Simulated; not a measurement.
# Field-gradient calculation, with input and output: Zr3N4 (part 2 of 2)

Zr3N4 (I-43d, 14 atoms in the cell); DFT, PBE, plane waves, PAW, no spin polarisation; cutoff 420 eV, 6×6×6 k-mesh, tetrahedron_uncorrected. The structure derives from an entry of the Crystallography Open Database.

Geometry of the input (Å; fractional positions):
```
-3.3700  3.3700  3.3700
3.3700  -3.3700  3.3700
3.3700  3.3700  -3.3700
Zr 0.2500  0.6250  0.3750
Zr 0.3750  0.2500  0.6250
Zr 0.7500  0.8750  0.1250
Zr 0.1250  0.7500  0.8750
Zr 0.6250  0.3750  0.2500
Zr 0.8750  0.1250  0.7500
N  0.1260  0.1260  0.1260
N  0.8740  0.5000  -0.0000
N  0.5000  -0.0000  0.3740
N  -0.0000  0.8740  0.5000
N  0.3740  0.5000  0.0000
N  0.6260  0.6260  0.6260
N  0.0000  0.3740  0.5000
N  0.5000  0.0000  0.8740
```

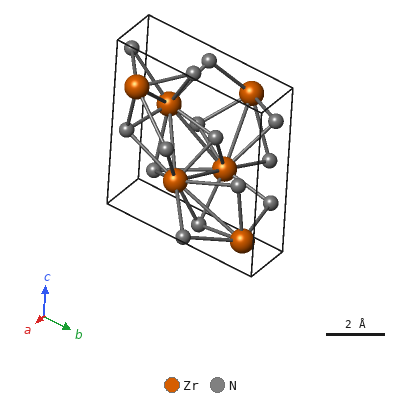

The structure (ball-and-stick view of the cell of the calculation, seen slightly off an axis).

Output, continued
```
  k-point 2: bands = ["-32.3217", "-32.2459", "-32.2216", "-32.2209", "-32.1735", "-32.1692", "-10.9842", "-10.9774", "-10.8386", "-10.8088", "-10.7268", "-10.6173", "-10.5302", "-10.4793", "-10.3769", "-10.3278", "-10.2840", "-10.1414", "-10.1300", "-10.1198", "-10.1083", "-10.0281", "-10.0050", "-9.9905", "1.6766", "2.2891", "2.9662", "3.0525", "3.2471", "3.2514", "3.4989", "3.5297", "10.3635", "10.7080", "11.1902", "11.3136", "11.3709", "11.9276", "12.0155", "12.0906", "12.4336", "12.5224", "12.8080", "13.2919", "13.4826", "13.5537", "13.6149", "13.8710", "14.1062", "14.1211", "14.1668", "14.2799", "14.9613", "15.0199", "15.3739", "15.7200", "18.0017", "18.1045", "18.3867", "18.6028", "18.8038", "19.1180", "19.5035", "19.9396", "20.3329", "20.5221", "20.5954", "20.8622", "21.0109", "21.1260"]
  k-point 15: bands = ["-32.2258", "-32.2258", "-32.2258", "-32.2258", "-32.2258", "-32.2258", "-10.7297", "-10.7297", "-10.7297", "-10.7297", "-10.7297", "-10.7297", "-10.6405", "-10.6405", "-10.1990", "-10.1990", "-10.1990", "-10.1990", "-10.1800", "-10.1800", "-10.1800", "-10.1800", "-10.1800", "-10.1800", "2.6793", "2.6793", "2.6793", "2.6793", "2.6793", "2.6793", "3.8262", "3.8262", "11.1744", "11.1744", "11.1744", "11.1744", "11.1744", "11.1744", "11.9943", "11.9943", "11.9943", "11.9943", "11.9943", "11.9943", "13.7239", "13.7239", "13.7239", "13.7239", "13.7239", "13.7239", "14.6143", "14.6143", "15.6731", "15.6731", "15.6731", "15.6731", "19.6319", "19.6319", "19.6319", "19.6319", "19.6319", "19.6319", "19.9627", "19.9627", "20.4275", "20.4275", "20.4275", "20.4275", "20.6691", "20.6691"]
--- Löwdin populations: 14 sites ---
  site symbol       q [e]
     0     Zr     10.9873
     1     Zr     10.9873
     2     Zr     10.9873
     3     Zr     10.9873
     4     Zr     10.9873
     5     Zr     10.9873
     6      N      5.7057
     7      N      5.7057
     8      N      5.7057
     9      N      5.7057
    10      N      5.7057
    11      N      5.7057
    12      N      5.7057
    13      N      5.7057
  spilling = 0.003844 (of n_electrons = 112.000000)
```

File populations.tsv
```
# site	symbol	l	j	q
# orbitals = lowdin
# n_electrons = 112.000000
# spilling = 0.003844
0	Zr	0_4S	-	1.926471
0	Zr	0_5S	-	0.448538
0	Zr	1_4P	-	5.975406
0	Zr	2_4D	-	2.636882
1	Zr	0_4S	-	1.926471
1	Zr	0_5S	-	0.448538
1	Zr	1_4P	-	5.975406
1	Zr	2_4D	-	2.636882
2	Zr	0_4S	-	1.926471
2	Zr	0_5S	-	0.448538
2	Zr	1_4P	-	5.975406
2	Zr	2_4D	-	2.636882
3	Zr	0_4S	-	1.926471
3	Zr	0_5S	-	0.448538
3	Zr	1_4P	-	5.975406
3	Zr	2_4D	-	2.636882
4	Zr	0_4S	-	1.926471
4	Zr	0_5S	-	0.448538
4	Zr	1_4P	-	5.975406
4	Zr	2_4D	-	2.636882
5	Zr	0_4S	-	1.926471
5	Zr	0_5S	-	0.448538
5	Zr	1_4P	-	5.975406
5	Zr	2_4D	-	2.636882
6	N	0_2S	-	1.528247
6	N	1_2P	-	4.177470
7	N	0_2S	-	1.528247
7	N	1_2P	-	4.177470
8	N	0_2S	-	1.528247
8	N	1_2P	-	4.177470
9	N	0_2S	-	1.528247
9	N	1_2P	-	4.177470
10	N	0_2S	-	1.528247
10	N	1_2P	-	4.177470
11	N	0_2S	-	1.528247
11	N	1_2P	-	4.177470
12	N	0_2S	-	1.528247
12	N	1_2P	-	4.177470
13	N	0_2S	-	1.528247
13	N	1_2P	-	4.177470
```

File rho_z.tsv
```
# z_ang	rho[e/angstrom^3]
# format = dft-planar-average/11
# lattice	-3.370000000	3.370000000	3.370000000
# lattice	3.370000000	-3.370000000	3.370000000
# lattice	3.370000000	3.370000000	-3.370000000
# sites	14
# site	40	2.527500000	-0.000000000	1.685000000
# site	40	1.685000000	2.527500000	0.000000000
# site	40	0.842500000	-0.000000000	5.055000000
# site	40	5.055000000	0.842500000	0.000000000
# site	40	-0.000000000	1.685000000	2.527500000
# site	40	0.000000000	5.055000000	0.842500000
# site	7	0.424620000	0.424620000	0.424620000
# site	7	-1.260380000	1.260380000	4.630380000
# site	7	-0.424620000	2.945380000	0.424620000
# site	7	4.630380000	-1.260380000	1.260380000
# site	7	0.424620000	-0.424620000	2.945380000
# site	7	2.109620000	2.109620000	2.109620000
# site	7	2.945380000	0.424620000	-0.424620000
# site	7	1.260380000	4.630380000	-1.260380000
0.000000	7.526664e-1
0.145925	7.552237e-1
0.291851	7.573250e-1
0.437776	7.512811e-1
0.583701	7.401562e-1
0.729626	7.337094e-1
0.875552	7.331667e-1
1.021477	7.282943e-1
1.167402	7.113788e-1
1.313328	6.894463e-1
1.459253	6.791898e-1
1.605178	6.894463e-1
1.751103	7.113788e-1
1.897029	7.282943e-1
2.042954	7.331667e-1
2.188879	7.337094e-1
2.334804	7.401562e-1
2.480730	7.512811e-1
2.626655	7.573250e-1
2.772580	7.552237e-1
2.918506	7.526664e-1
3.064431	7.552237e-1
3.210356	7.573250e-1
3.356281	7.512811e-1
3.502207	7.401562e-1
3.648132	7.337094e-1
3.794057	7.331667e-1
3.939983	7.282943e-1
4.085908	7.113788e-1
4.231833	6.894463e-1
4.377758	6.791898e-1
4.523684	6.894463e-1
4.669609	7.113788e-1
4.815534	7.282943e-1
4.961460	7.331667e-1
5.107385	7.337094e-1
5.253310	7.401562e-1
5.399235	7.512811e-1
5.545161	7.573250e-1
5.691086	7.552237e-1
```

File v_z.tsv
```
# z_ang	v_es[eV]	v_tot[eV]
# format = dft-planar-average/11
# xc	pbe
# density_cutoff_ev	1680
# datasets	Zr=:simpson_from_first_knot:soft	N=:simpson_from_first_knot:soft
# lattice	-3.370000000	3.370000000	3.370000000
# lattice	3.370000000	-3.370000000	3.370000000
# lattice	3.370000000	3.370000000	-3.370000000
# sites	14
# site	40	2.527500000	-0.000000000	1.685000000
# site	40	1.685000000	2.527500000	0.000000000
# site	40	0.842500000	-0.000000000	5.055000000
# site	40	5.055000000	0.842500000	0.000000000
# site	40	-0.000000000	1.685000000	2.527500000
# site	40	0.000000000	5.055000000	0.842500000
# site	7	0.424620000	0.424620000	0.424620000
# site	7	-1.260380000	1.260380000	4.630380000
# site	7	-0.424620000	2.945380000	0.424620000
# site	7	4.630380000	-1.260380000	1.260380000
# site	7	0.424620000	-0.424620000	2.945380000
# site	7	2.109620000	2.109620000	2.109620000
# site	7	2.945380000	0.424620000	-0.424620000
# site	7	1.260380000	4.630380000	-1.260380000
0.000000	6.250164e0	-6.724720e0
0.145925	6.204366e0	-6.746764e0
0.291851	6.097162e0	-6.793809e0
0.437776	6.001150e0	-6.813502e0
0.583701	5.929730e0	-6.800773e0
0.729626	5.859149e0	-6.773833e0
0.875552	5.769465e0	-6.754804e0
1.021477	5.691394e0	-6.735950e0
1.167402	5.753872e0	-6.607865e0
1.313328	5.899322e0	-6.425818e0
1.459253	5.961252e0	-6.351399e0
1.605178	5.899322e0	-6.425818e0
1.751103	5.753872e0	-6.607865e0
1.897029	5.691394e0	-6.735950e0
2.042954	5.769465e0	-6.754804e0
2.188879	5.859149e0	-6.773833e0
2.334804	5.929730e0	-6.800773e0
2.480730	6.001150e0	-6.813502e0
2.626655	6.097162e0	-6.793809e0
2.772580	6.204366e0	-6.746764e0
2.918506	6.250164e0	-6.724720e0
3.064431	6.204366e0	-6.746764e0
3.210356	6.097162e0	-6.793809e0
3.356281	6.001150e0	-6.813502e0
3.502207	5.929730e0	-6.800773e0
3.648132	5.859149e0	-6.773833e0
3.794057	5.769465e0	-6.754804e0
3.939983	5.691394e0	-6.735950e0
4.085908	5.753872e0	-6.607865e0
4.231833	5.899322e0	-6.425818e0
4.377758	5.961252e0	-6.351399e0
4.523684	5.899322e0	-6.425818e0
4.669609	5.753872e0	-6.607865e0
4.815534	5.691394e0	-6.735950e0
4.961460	5.769465e0	-6.754804e0
5.107385	5.859149e0	-6.773833e0
5.253310	5.929730e0	-6.800773e0
5.399235	6.001150e0	-6.813502e0
5.545161	6.097162e0	-6.793809e0
5.691086	6.204366e0	-6.746764e0
```

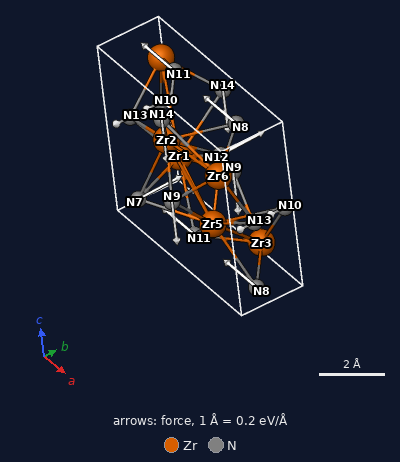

Forces on the atoms as white arrows (ball-and-stick view of the cell of the calculation, seen slightly off an axis; atoms are numbered from 1 in the order of the input). The largest act on all 8 N atoms (0.32 eV/Å). The geometry is not a stationary point of this energy.

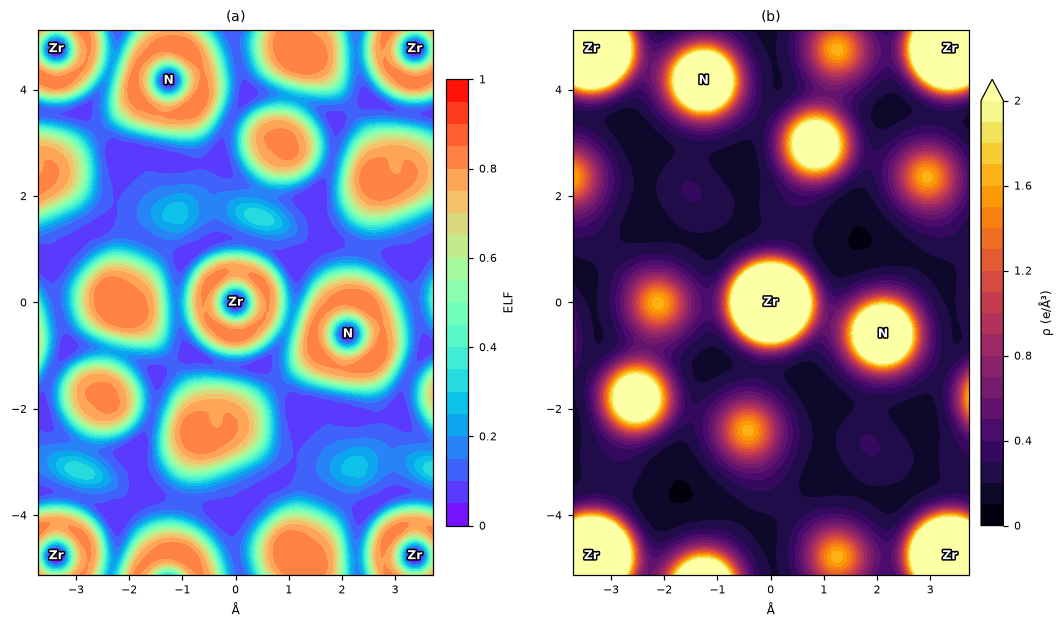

(a) electron localisation function; (b) valence electron density on the (101) plane of the conventional cell. Atoms in the plane: Zr and N. Zr–N (2.19 Å): ρ is about 0.6 e/Å³ halfway; the ELF peaks at about 0.80 in the valence shell of N, 0.7 Å from its nucleus, and drops to about 0.25 between the two atoms. Away from the nuclei the density in this plane falls to 0.09 e/Å³ at its lowest. The strong features right at Zr lie inside the PAW spheres (semicore, d or f shells) and say nothing about bonding. The plotted fields are those of the smooth pseudo-waves, so they aren't physical inside the PAW spheres.

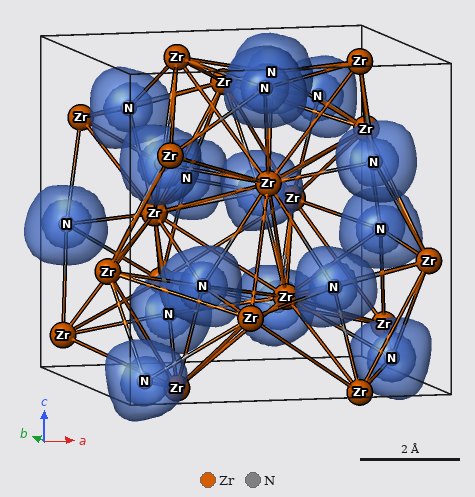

Isosurface of the ELF at 0.75 (blue), seen slightly off an axis. Only the valence region is drawn (cores and ρ < 0.01 e/Å³ removed). Sticks mark near contacts. The outline is the cell set on symmetry axes. Along the contacts the grid gives the following. Zr–N (2.19 Å): the ELF peaks at about 0.80 in the valence shell of N, 0.6 Å from its nucleus, and drops to about 0.25 between the two atoms. Zr–Zr (3.15 Å): the ELF is about 0.10 at the midpoint.

Run time: a run of the calculation behind this (14 atoms in its input) took 8.7 s of wall time on one thread of Intel Xeon 6975P-C (Granite Rapids). Launch command: `dft run input.yaml --threads 1 --pin off --max-ram 2560MiB --backend cpu --events-out ev --progress --plain --runs-dir out`. The host was shared, and the program was a development build.
